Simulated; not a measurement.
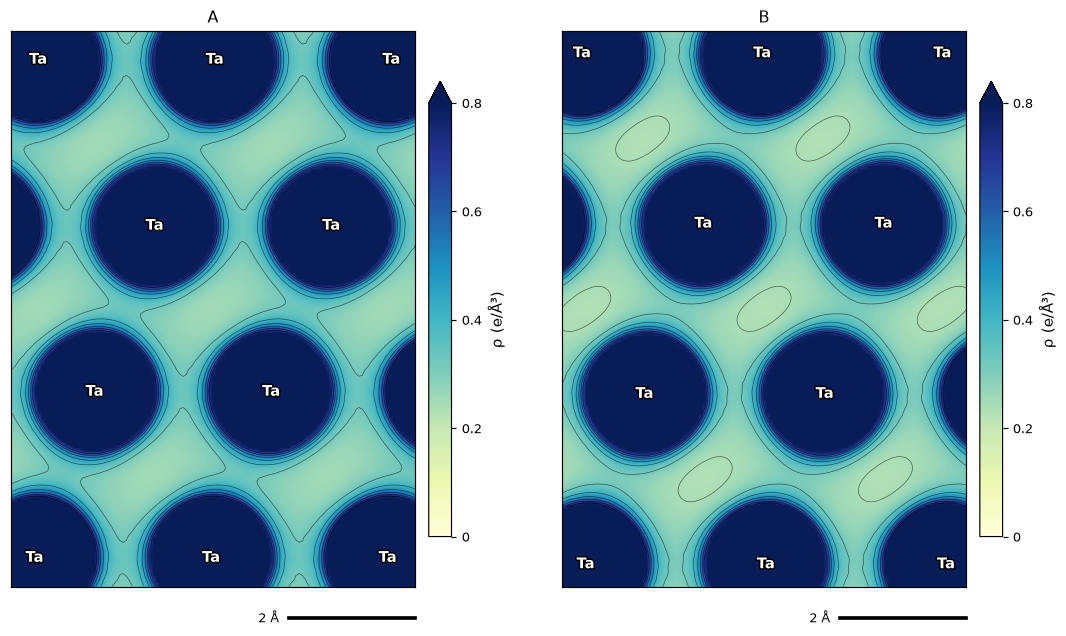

Ta. The valence charge density (pseudo) of two cells that differ in size and shape, on the (011̄) plane of each (indices in the axes of the calculation cell), at one length scale and on one colour scale; one has 16.7 and the other 17.7 Å³ an atom.

Space group I4/mmm; computed without spin polarisation.

These are results of DFT r2SCAN, scalar-relativistic, plane waves, PAW, not measurements.

The density is the valence pseudo-density of a PAW calculation; it isn't the true density close to the nuclei.

The larger cell:

```cif
data_structure
_symmetry_space_group_name_H-M 'P 1'
_symmetry_Int_Tables_number 1
_cell_length_a 2.8459
_cell_length_b 2.8459
_cell_length_c 2.8459
_cell_angle_alpha 109.066
_cell_angle_beta 109.066
_cell_angle_gamma 110.286
_cell_volume 17.74
loop_
_atom_site_label
_atom_site_type_symbol
_atom_site_fract_x
_atom_site_fract_y
_atom_site_fract_z
_atom_site_occupancy
Ta1 Ta 0.00000 0.00000 0.00000 1
```

The smaller cell: a = 2.789 Å, b = 2.789 Å, c = 2.789 Å, α = 109.89°, β = 109.89°, γ = 108.64°.

Question: Which panel shows the smaller cell, and what does the compression change?

Answer: Panel A is the smaller cell, by 6 % in volume. From the larger cell to the smaller, the shortest Ta–Ta contact goes from 2.85 to 2.79 Å, and the density at its midpoint from 0.31 to 0.33 e/Å³; the pressure goes from 3.7 to 18 GPa.

Cost: of two timed runs behind this (r2SCAN single point), the shorter took 40 s of wall time and the longer 44 s, on one thread of Intel Xeon at 2.5 GHz (Skylake/Cascade Lake). Launch command: `dft run input.yaml --threads 1 --pin off --max-ram 2560MiB --backend cpu --events-out ev --progress --plain --runs-dir out`. The hosts were shared with other jobs. The program was a development build.
